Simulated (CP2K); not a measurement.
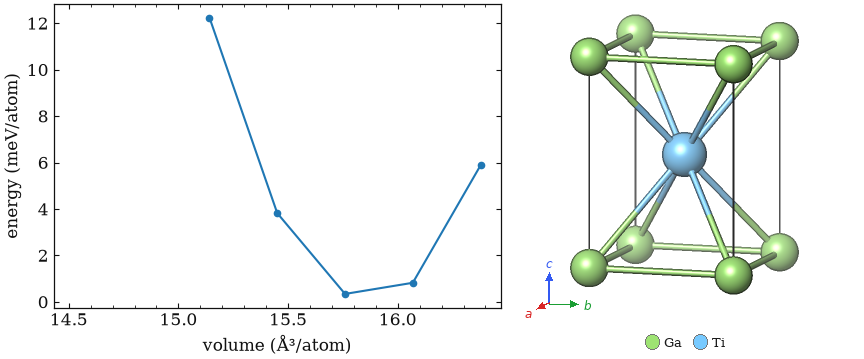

The figure shows the energy against volume for TiGa, space group P4/mmm (No. 123). The conventional cell is drawn beside the plot.

Cell as given: a = 2.796 Å, b = 2.796 Å, c = 3.953 Å, α = 90.00°, β = 90.00°, γ = 90.00°; 2 atoms.

Method: DFT in Gaussian orbitals with a plane-wave density, no spin polarisation; energies at scaled volumes of the given cell, shape and fractions fixed, counted from the fit's minimum, third-order Birch-Murnaghan fit (CP2K 2026.2). Level: PBE.

- k mesh: 9×9×7
- occupations: Fermi–Dirac
- smearing width: 0.05 eV
- potentials: GTH PBE with UZH TZVP basis
- density cutoff: 6123 eV
- program settings: ngrids 4, basis sets Ga TZVP-MOLOPT-PBE-GTH-q13, basis sets Ti TZVP-MOLOPT-PBE-GTH-q12, cutoff ry 450 Ry, rel cutoff ry 60 Ry

The points at volume 14.52 Å³/atom and 14.83 Å³/atom are left out of the plot. What values does the calculation give there?

```tsv
volume (Å³/atom)	energy (meV/atom)
14.52	46.13
14.83	26.13
```

Note: shape and atomic fractions are frozen while scaling, which makes layered, chain and framework solids too stiff.

Cost: the PBE equation of state behind this (2 atoms in its input) took 12 min of wall time on one thread of Arm Neoverse V1. The host was shared with other jobs, which can slow a run.
